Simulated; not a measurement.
# Run report: CsH, single-point calculation

- system: CsH (Pm-3m, 2 atoms in the cell)
- method: DFT, PBEsol, plane waves, PAW, no spin polarisation

The structure derives from a Materials Project entry. The geometry comes from this level: r2SCAN.

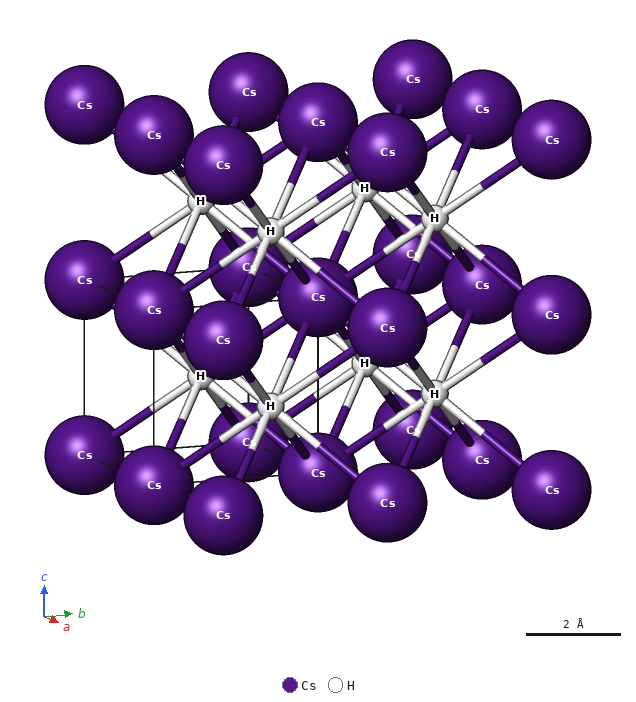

**Figure 1.** The input geometry (ball-and-stick view of the cell of the calculation, repeated 2 × 2 × 2, seen slightly off an axis). An atom can appear more than once, as a periodic image.

**Input**
```yaml
crystal:
  lattice:
    - [3.8130657897, 0.0, 0.0]
    - [0.0, 3.8130657897, 0.0]
    - [0.0, 0.0, 3.8130657897]
  atoms:
    - { symbol: Cs, position: [0.0, 0.0, 0.0] }
    - { symbol: H, position: [0.5, 0.5, 0.5] }
kpoints:
  mp_grid: { grid: [4, 4, 4] }
hamiltonian:
  xc: pbesol
scf:
  occupations: { method: fixed }
  n_extra_bands: 4
output:
  forces: true
  stress: true
  eigenvalues: true
```

Launched with:
```bash
dft run input.yaml --threads 4 --pin off --max-ram 4608MiB --backend cpu --events-out ev --progress --plain --runs-dir out
```

**The program's output**
```
scf.n_extra_bands = 4 over 5 filled bands (N_el = 10.0): the run solves 9 bands
Engine: dft, aarch64-unknown-linux-gnu
Pseudopotentials: kind: paw
Pseudopotential: Cs, paw, valence charge 9, recommended cutoff 420 eV (normal), Cs.paw
Pseudopotential: H, paw, valence charge 1, recommended cutoff 420 eV (normal), H.paw
Functional definition: PBEsol
  exchange = pbesol_x
  correlation = pbesol_c
Crystal: 2 atoms, lattice volume = 55.440 Å³
Basis set: ecut = 420 eV, 1045 PW (Γ), exchange–correlation on 54×54×54 points (8 copies of the dense FFT grid, shifted against one another)
Bands: 9, of which v1, the nominal top of the filled ones, is band 5 counted from 1 (4 counted from 0)
Symmetry: 48 space group operations
Space group: Pm-3m (ITA 221), of the structure as read, at distance tolerance 3.8e-5 Å
k-points: 10 of 64
Non-local potential: Cs, projectors of the file, l = 0: 3, l = 1: 2, l = 2: 2, l = 3: 2
Non-local potential: H, projectors of the file, l = 0: 2, l = 1: 1
PAW form: soft (Blöchl's): semilocal exchange-correlation on the pseudo side does not see the compensation charge
PAW frozen core: Cs, regenerated for the run's functional, and the local potential with it (the file was generated under x = pbe(κ = 0.804, μ = 0.2195149727645171), c = pbe(β = 0.06672455060314922))
PAW one-centre angular grid: Cs, 194 points (default); XC on 64 Gauss nodes
PAW one-centre angular grid: H, 110 points (default); XC on 64 Gauss nodes
Initial density: superposition of atomic densities (neutral atoms: chi_scale 0, normalization atom), corrected by the library's trained network
Initial wavefunctions: pseudopotential atomic-orbital guess
Functional: x = pbesol(κ = 0.804, μ = 0.12345679012345678), c = pbesol(β = 0.046)
SCF iter   1: F=—  HF=-5601.763358 eV  |F-HF|=—  |Δ(HF+E_count)|=         —  Δρ=5.38e-3  dr2=2.04e-2  ethr=1.77e-3  ⟨swp⟩=4.3  Hψ=577  notcnv=0  defer=17
preconditioner: auto → none  [insulator: Δε(μ)=2.279 eV  Ē_g=11.743 eV  n_scr=6 (ndim 8)  ℏωp=14.1 eV  f_vac=0.000  ε∞_Penn≈2.4]
SCF iter   2: F=—  HF=-5601.756288 eV  |F-HF|=—  |Δ(HF+E_count)|=   7.07e-3  Δρ=9.24e-4  dr2=5.34e-4  ethr=2.04e-4  ⟨swp⟩=2.0  Hψ=191  notcnv=0  defer=19
SCF iter   3: F=—  HF=-5601.756206 eV  |F-HF|=—  |Δ(HF+E_count)|=   8.25e-5  Δρ=2.85e-4  dr2=4.09e-5  ethr=5.34e-6  ⟨swp⟩=2.2  Hψ=125  notcnv=0  defer=19
SCF iter   4: F=—  HF=-5601.756225 eV  |F-HF|=—  |Δ(HF+E_count)|=   1.99e-5  Δρ=6.28e-5  dr2=1.12e-6  ethr=4.09e-7  ⟨swp⟩=2.9  Hψ=141  notcnv=0  defer=8
iter 5 did not close the SCF: its close was put off for the readings that it lacked (scf_convergence_deferred on its scf_iter line)
SCF iter   5: F=-5601.756227 eV  HF=-5601.756227 eV  |F-HF|=1.87e-8  |Δ(HF+E_count)|=   1.53e-6  Δρ=6.87e-6  dr2=2.81e-8  ethr=1.12e-8  ⟨swp⟩=2.1  Hψ=136  notcnv=0  defer=9
SCF iter   6: F=-5601.756227 eV  HF=-5601.756227 eV  |F-HF|=4.37e-11  |Δ(HF+E_count)|=   1.37e-8  Δρ=5.17e-7  dr2=9.57e-11  ethr=2.81e-10  ⟨swp⟩=5.8  Hψ=695  notcnv=0
SCF 1 converged in 6 iterations: F = -5601.756227 eV  dr2 = 9.57e-11
  greatest PAW one-centre occupation: 0.926 electrons in one spin orbital (limit 2), on the Cs atom at site 0 (counted from 0), in its partial waves of l = 0
```

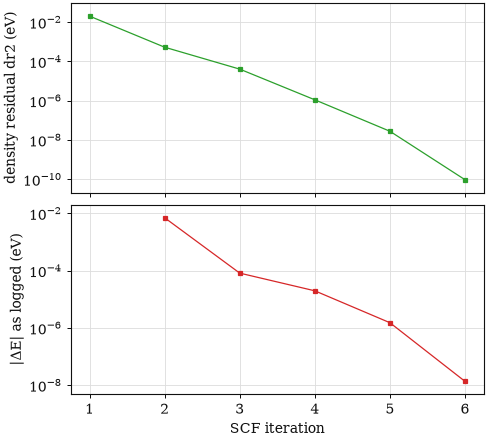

**Figure 2.** Convergence of the self-consistent field: density residual dr2 and size of the energy change against the SCF iteration. The residual falls at every step.

```
SCF converged after 6 iterations
Free energy (F): -5601.756227 eV
Harris-Foulkes:  -5601.756227 eV  (|F-HF|=4.37e-11)
Internal energy: -5601.756227 eV  (E = F + TS)
E sigma→0 (E₀):  -5601.756227 eV
Fermi energy:    4.366441 eV
--- Per-component energies (eV) ---
  E_band       = -51.955293
  E_kinetic    = 154.928498
  E_local      = -235.053170  (includes V_loc(G=0)·N_el)
  E_nonlocal   = 32.342484
  E_hartree    = 77.866334
  E_xc         = -181.564409
  E_vxc        = -137.732808  (∫ρ·V_xc dr)
  E_paw        = -4983.858188  (= ΣΔE_a)
  E_vpaw       = -22.171961  (= ΣTr[D̂ρ^β])
  E_aug_tail   = -0.001003  (compensation charges beyond the density's cutoff)
  E_ewald      = -466.560933
  E_core_change = 0.144160  (= ΣΔE_core)
  E_smearing   = -0.000000  (= −TS)
  E_closure    = -0.000000  (closes the sum)
  Σ components = -5601.756227   (vs F -5601.756227, Δ=0.00e0)
--- Forces (eV/Å), atoms counted from 1 ---
  atom   1  Cs    -0.00000000     0.00000000    -0.00000000
  atom   2  H      0.00000000    -0.00000000    -0.00000000
  max |Σ_I F_I| component: 6.20e-31 eV/Å
--- Stress (GPa, compression-positive) ---
       -0.857061       0.000000       0.000000
        0.000000      -0.857061       0.000000
        0.000000       0.000000      -0.857061
  P = ⅓ Tr σ = -0.8571 GPa (-8.571 kbar)
--- Band table (eV; the first three rows and the last of 10) ---
  k-point 0: bands = ["-17.4653", "-3.5100", "-3.5100", "-3.5100", "2.3094", "7.5975", "7.5975", "11.4894", "13.8160"]
  k-point 1: bands = ["-17.3870", "-4.3696", "-3.4314", "-3.4314", "3.1274", "7.9459", "8.0234", "11.1209", "11.4105"]
  k-point 2: bands = ["-17.3057", "-5.0635", "-3.3501", "-3.3501", "4.1131", "6.8267", "8.4062", "10.3765", "10.3765"]
  k-point 9: bands = ["-17.0091", "-4.5058", "-4.5058", "-4.5058", "4.3664", "6.9415", "6.9415", "6.9415", "15.3437"]
```

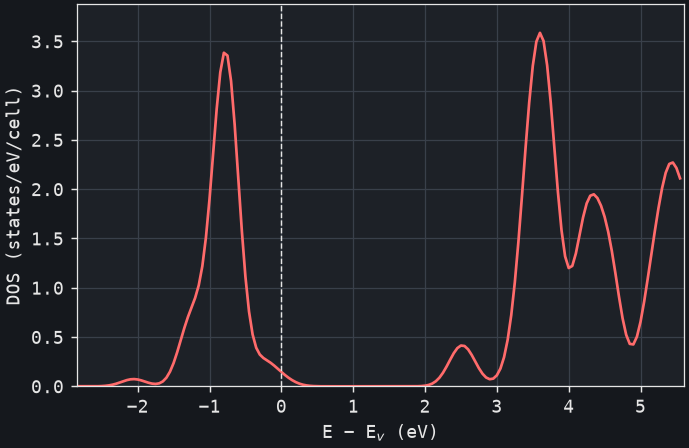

**Figure 3.** Density of states (the curve is built from the levels of the k mesh with Gaussians 0.4 eV wide, which also blur the band edges), with energies from the valence-band top. There is a gap of 2.46 eV on the k-point mesh. Small ripples come from the finite k-point mesh.

**Summary**

- outcome: converged
- space group (tolerance 0.01 Å): Pm-3m (221)
- electrons treated: 10
- free energy: −5601.7562 eV
- Fermi energy: 4.366 eV
- gap on the k-point mesh: 2.46 eV
- pressure: −0.86 GPa
- largest force (length of the vector): under 0.001 eV/Å
- hardware: 4 threads of Arm Neoverse N1, 112 GiB of memory available, shared host
- wall time: 0.61 s (CPU time 1.4 s)
- peak memory: 0.28 GiB
